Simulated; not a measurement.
A periodic structure is given below.

```
Ga P As
1.0
     3.92966    0.00000    0.00000
    -1.96483    3.40318    0.00000
     0.00000    0.00000   19.26150
Ga P As
6 3 3
Direct
  0.00000 0.00000 0.00239
  0.33333 0.66667 0.16419
  0.66667 0.33333 0.33572
  0.00000 0.00000 0.49752
  0.33333 0.66667 0.66905
  0.66667 0.33333 0.83086
  0.33333 0.66667 0.04162
  0.00000 0.00000 0.37495
  0.66667 0.33333 0.70828
  0.66667 0.33333 0.20847
  0.33333 0.66667 0.54181
  0.00000 0.00000 0.87514
```

Characterise the structure given above.

The structure is one of Ga$_{2}$AsP. It is rhombohedral (trigonal R), space group R3m (No. 160). Cell content 6 Ga, 3 As, 3 P; Z = 3. P bonds to four Ga in a tetrahedral arrangement at 2.36 to 2.39 Å. Each As atom has four Ga in a tetrahedral arrangement at 2.42 to 2.45 Å around it. Ga takes two kinds of site: 3a with three P and one As in a tetrahedral arrangement (2.39 Å to P, 2.45 Å to As); 3a with three As and one P in a tetrahedral arrangement (2.42 Å to As, 2.36 Å to P). The bonds build a three-dimensional framework.

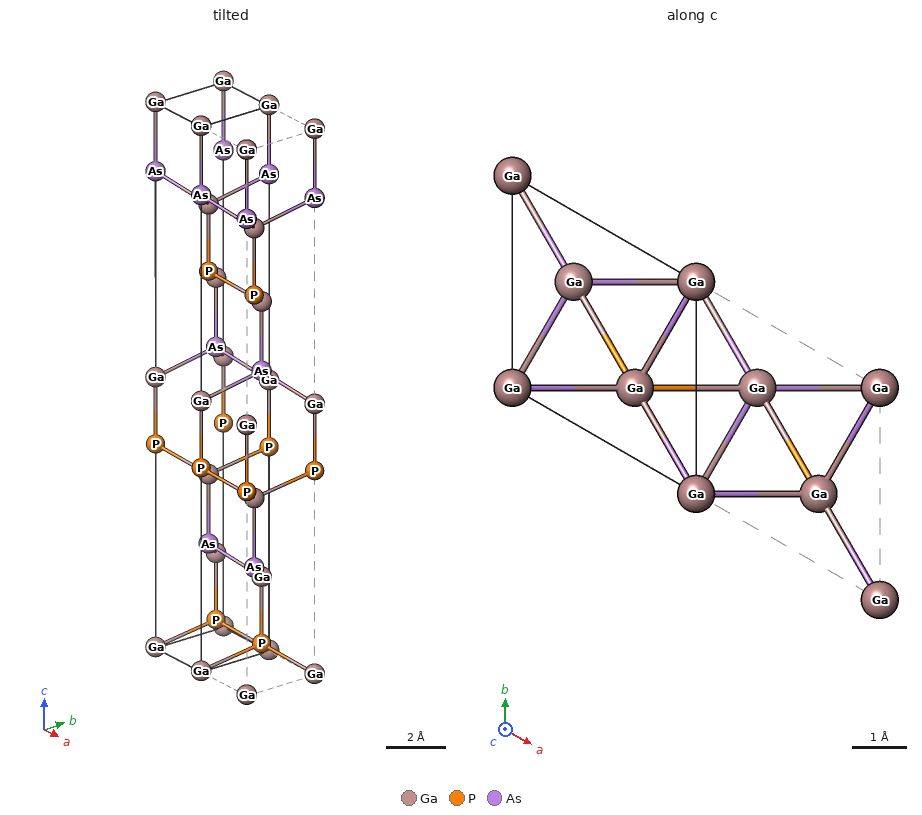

This ball-and-stick model is shown slightly off an axis and along the c axis. The conventional unit cell (solid box) is repeated to 2×1×1 cells.

Provenance: a structure listed in the Materials Project. This is the structure after a relaxation with the program, DFT r2SCAN, scalar-relativistic, plane waves, PAW.

Time and hardware: a run of the r2SCAN cell relaxation behind this (4 atoms in its input) took 2.6 min of wall time on one thread of Intel Xeon 6975P-C (Granite Rapids), with a peak memory of 0.9 GiB. The command was `dft run input.yaml --threads 1 --pin off --max-ram 2560MiB --backend cpu --events-out ev --progress --plain --runs-dir out`. The host was shared with other jobs. The program was a development build.
